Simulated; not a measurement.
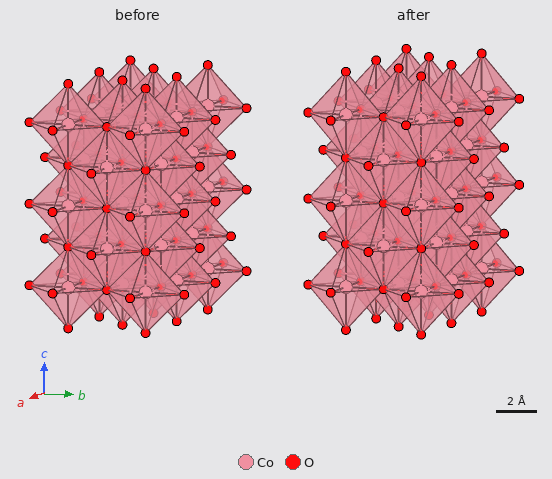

The structure of a crystal of CoO (set up in I4/mmm) before (left) and after (right) a relaxation, at one scale.

The picture is a polyhedral view of the larger cell on standard axes (4 times the calculation's cell), repeated 2 × 1 × 2 with one cell outlined, seen slightly off an axis.

Case: relaxed functional: r2SCAN.

Theory: DFT r2SCAN, scalar-relativistic, plane waves, PAW. Set-up: plane-wave cutoff 500 eV; k-point mesh 20 × 20 × 20; occupations gaussian; smearing width 0.1 eV; collinear spin; cell and atoms relaxed; force threshold 0.01 eV/Å; at most 60 steps.

Summarise the run.

The run was cut off at its time limit before the relaxation converged, so the last structure is only a point on the way. Over 3 accepted moves (4 points after the start) the energy falls by 26.6 meV per atom. All forces vanish by symmetry, so only the cell relaxes. Pressure: −1.68 GPa at the start and −0.03 GPa at the end. The line search rejected the trial step at point 3 of the run, counted from 0. The atoms keep their places relative to the cell (all moves are under 0.005 Å). The volume changes by −0.2 %, with a = b 4.265 → 4.147 Å (−2.8 %), c 4.215 → 4.452 Å (+5.6 %). Among the contacts that change: Co–O 2.107 → 2.226 Å, Co–O 2.133 → 2.073 Å. The space group stays I4/mmm (No. 139).

Cost: the r2SCAN cell relaxation behind this (2 atoms in its input) was stopped at its time limit after 18 min of wall time on one thread of Intel Xeon at 2.5 GHz (Skylake/Cascade Lake), with a peak memory of 0.99 GiB. The command was `dft run input.yaml --threads 1 --pin off --max-ram 2560MiB --backend cpu --events-out ev --progress --plain --runs-dir out`. The host was shared with other jobs. The program was a development build.
